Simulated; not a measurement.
## Electronic structure of MnH₂O₂ in real space

```xyz
10
Lattice="3.2359 0.0000 0.0000 -1.6179 2.8023 0.0000 0.0000 0.0000 8.9210" Properties=species:S:1:pos:R:3 pbc="T T T"
Mn    0.0000    0.0000    0.0000
Mn    0.0000    0.0000    4.4605
O    -0.0002    1.8683    1.0081
O    -0.0002    1.8683    5.4686
O     1.6181    0.9340    3.4524
O     1.6181    0.9340    7.9129
H    -0.0002    1.8683    1.9894
H    -0.0002    1.8683    6.4499
H     1.6181    0.9340    2.4711
H     1.6181    0.9340    6.9316
```

Space group P-3m1; not relaxed (largest force 1.7 eV/Å); computed pressure about 9 GPa in this cell; spin-polarised.

All numbers below come from DFT, PAW plane waves, r2SCAN.

Core electrons are frozen (PAW), and the valence fields are smoothed inside the atomic spheres.

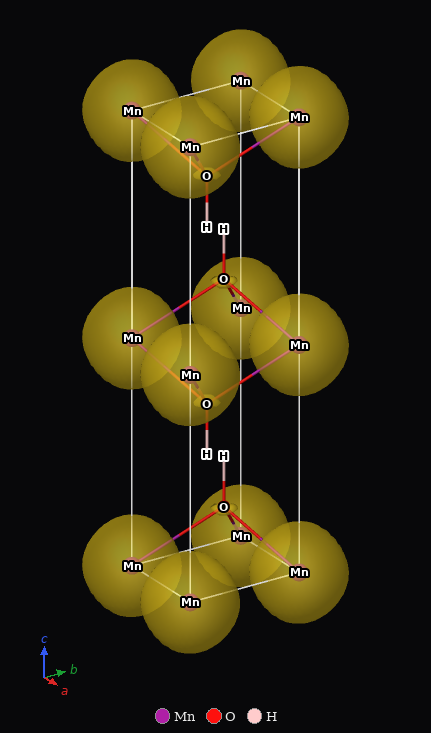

Figure 1. Isosurfaces of the spin density at +0.2 (yellow) and −0.2 e/Å³ (cyan), seen slightly off an axis. Sticks mark near contacts.

Question: Which atoms carry the moments, and with what signs?

Answer: The largest spin moments sit on Mn: +4.2 μB (×2) in one cell of 10 atoms, with smaller moments on O (up to +0.05 μB): parallel moments (a ferromagnetic arrangement) in this solution. The cell of the calculation (10 atoms) carries 10.0 μB of net spin moment. Only one sign reaches the isovalue.

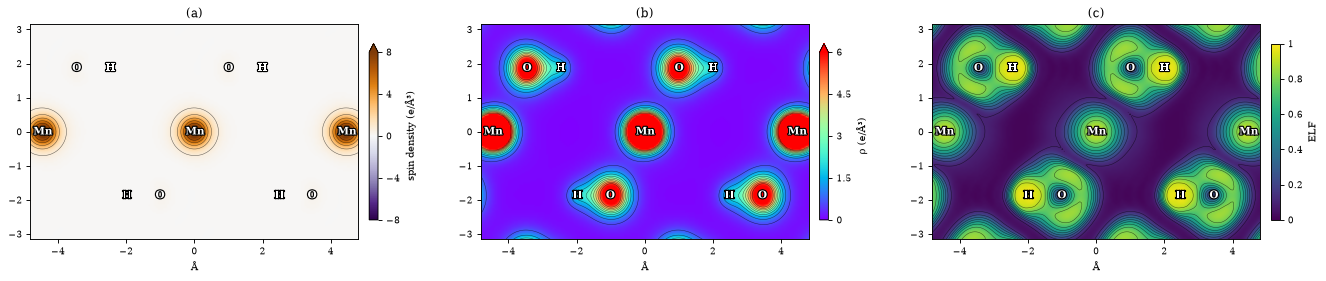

Figure 2. (a) magnetisation density (up minus down); (b) valence pseudo-density; (c) ELF on the (110) plane of the calculation cell.

Question: Describe what can be read from this map.

Answer: Atoms in the plane: Mn, O and H. O–H (0.98 Å): ρ is about 3.6 e/Å³ halfway; the ELF climbs to about 1 towards the hydrogen, as it does in any bond to H; a covalent bond by its length. Mn–O (2.12 Å): the density is about 0.44 e/Å³ at the midpoint; the ELF peaks at about 0.85 in the valence shell of O, 0.6 Å from its nucleus, and is about 0.15 at the midpoint: no shared electron pair shows on this line. Between the atoms the lowest density in this plane is 0.02 e/Å³. The features right at Mn lie inside the PAW spheres, where the map follows smoothed inner orbitals and isn't to be read closely.

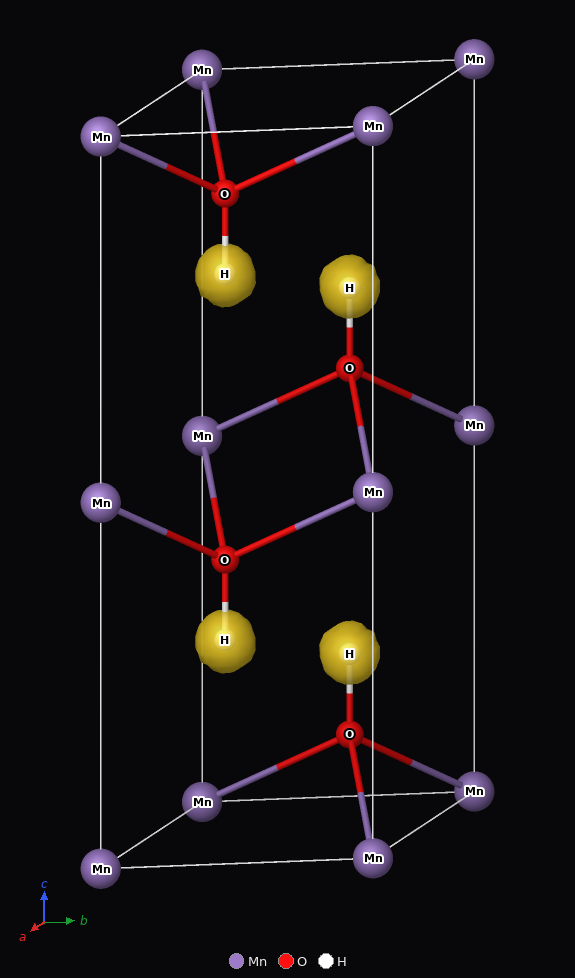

Figure 3. Isosurface of the electron localisation function at 0.9 (yellow), seen slightly off an axis. Only the valence region is drawn (cores and ρ < 0.01 e/Å³ removed). Sticks mark near contacts.

Question: What do the ELF domains correspond to?

Answer: The ELF exceeds this value in four regions around hydrogen nuclei, counted in one cell of 10 atoms. Regions shared between cells count once.

Question: What Bader charges does the calculation give?

Answer: Electrons move from Mn and H towards O. Bader charges: Mn +1.54, O −1.33 and H +0.56 e.

Cost: the run behind this (10 atoms in its input) took 2.4 min of wall time on 2 threads (processor not recorded). The command was `dft run input.yaml --threads 2 --pin off --max-ram 5120MiB --backend cpu --events-out ev --progress --plain --runs-dir out`. The program was a development build.
